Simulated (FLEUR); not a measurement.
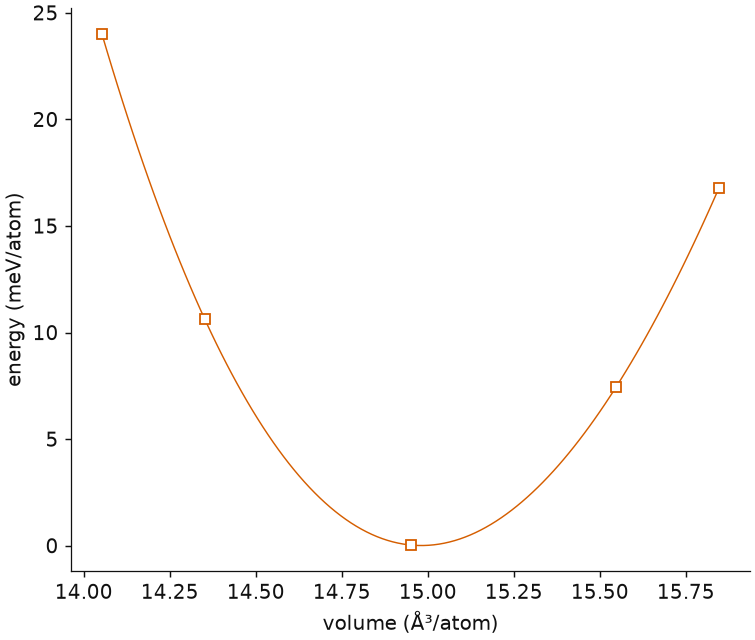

The figure shows the energy against volume for Si, space group I4_1/amd (No. 141).

Cell as given: a = 3.607 Å, b = 3.607 Å, c = 3.607 Å, α = 97.80°, β = 97.80°, γ = 136.76°; 2 atoms.

How it was computed, with FLEUR MaX-R8.1 (later development tree): all-electron LAPW DFT, no spin polarisation; energies at scaled volumes of the given cell, shape and fractions fixed, counted from the fit's minimum, third-order Birch-Murnaghan fit. Level: SCAN.

k mesh 11×11×11; occupations Fermi–Dirac; smearing width 0.05 eV; potentials all electron; program settings basis FLAPW, kmax 4.69 1/bohr.

Give the fitted equation-of-state parameters.

Answer. A third-order Birch–Murnaghan fit gives V0 = 14.98 Å³/atom, B0 = 119 GPa and B′ = 4.4.

Limits of the calculation: the atomic fractions, and in a volume scan the shape, are frozen while scaling, which makes layered, chain and framework solids too stiff.

The computed values:

| volume (Å³/atom) | energy (meV/atom) |
| --- | --- |
| 14.053 | 24.02 |
| 14.352 | 10.62 |
| 14.950 | 0.03 |
| 15.548 | 7.45 |
| 15.847 | 16.80 |
